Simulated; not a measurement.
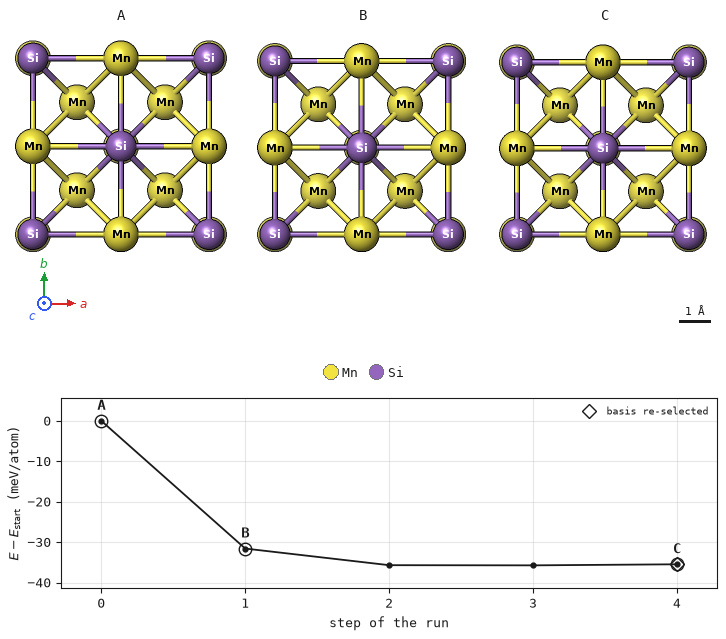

Frames of a relaxation of crystalline Mn3Si (set up in Fm-3m), marked on the history of the run. Style: ball-and-stick. Shown: the conventional cell (4 times the calculation's cell), along the c axis. Lengths and directions refer to the drawn axes.

The run lets cell and atoms move.

Method: Kohn-Sham DFT of a periodic cell, PBE with D4, built-in PAW.

The input:
```yaml
crystal:
  lattice:
    - [0.0, 2.861, 2.861]
    - [2.861, 0.0, 2.861]
    - [2.861, 2.861, 0.0]
  atoms:
    - { symbol: Mn, position: [0.75, 0.75, 0.75], spin: 4.0 }
    - { symbol: Mn, position: [0.25, 0.25, 0.25], spin: 4.0 }
    - { symbol: Mn, position: [0.5, 0.5, 0.5], spin: 4.0 }
    - { symbol: Si, position: [0.0, 0.0, 0.0] }
hamiltonian:
  xc: pbe
  pseudopotentials: { kind: paw }
  dispersion: d4
magnetization:
  spin_polarized: true
kpoints:
  mp_grid: { grid: [8, 8, 8] }
scf:
  occupations: { method: fermi_dirac, width: 0.05 }
output:
  forces: true
  stress: true
  write_density: true
  write_potential: true
  elf: true
  volumetric_format: npy
relax:
  f_tol: 0.01
  max_steps: 40
  cell: { stress_tol: 0.05 }
```

Run as
```bash
dft run input.yaml --threads 2 --pin off --max-ram 5632MiB --backend cpu --events-out ev --progress --plain --runs-dir out
```

Question: Describe the path.

Answer: The energy falls by 35.5 meV per atom in 3 accepted moves (4 points after the start). All forces vanish by symmetry, so only the cell relaxes. Pressure: −13.53 GPa at the start and −0.02 GPa at the end. At 1 point the geometry stayed and the basis and grid were re-selected for the new cell (energy shift of 0.3 meV per atom at most each time). No atom moves by more than 0.005 Å relative to the cell. Cell: a = b = c 5.722 → 5.590 Å (−2.3 %). Volume −6.8 %. Some distances before and after: Mn–Si 2.861 → 2.795 Å, Mn–Mn 2.478 → 2.421 Å, Mn–Si 2.478 → 2.421 Å. The space group stays Fm-3m (No. 225). The program noted that the starting moments weren't kept. From step 0 to 1: volume −4.6 %, energy −31.6 meV per atom. From step 1 to 4: volume −2.3 %, energy −3.9 meV per atom.

```json
{"step": "0", "E − E(0), meV/atom": "0.00", "pressure, GPa": "-13.53", "volume, Å³/atom": "11.709", "note": ""}
{"step": "1", "E − E(0), meV/atom": "-31.59", "pressure, GPa": "-4.95", "volume, Å³/atom": "11.175", "note": ""}
{"step": "2", "E − E(0), meV/atom": "-35.70", "pressure, GPa": "0.59", "volume, Å³/atom": "10.888", "note": ""}
{"step": "3", "E − E(0), meV/atom": "-35.74", "pressure, GPa": "-0.02", "volume, Å³/atom": "10.918", "note": ""}
{"step": "4", "E − E(0), meV/atom": "-35.48", "pressure, GPa": "-0.02", "volume, Å³/atom": "10.918", "note": "same geometry, new basis"}
```

Limits of the set-up: only the magnetic order of this start and cell was tried (total moment 1.0 μB per cell).

The PBE+D4 cell relaxation behind this (4 atoms in its input) took 15 s of wall time on 2 threads of Intel Xeon Platinum 8375C (Ice Lake), with a peak memory of 0.47 GiB. The host was shared, and the program was a development build.
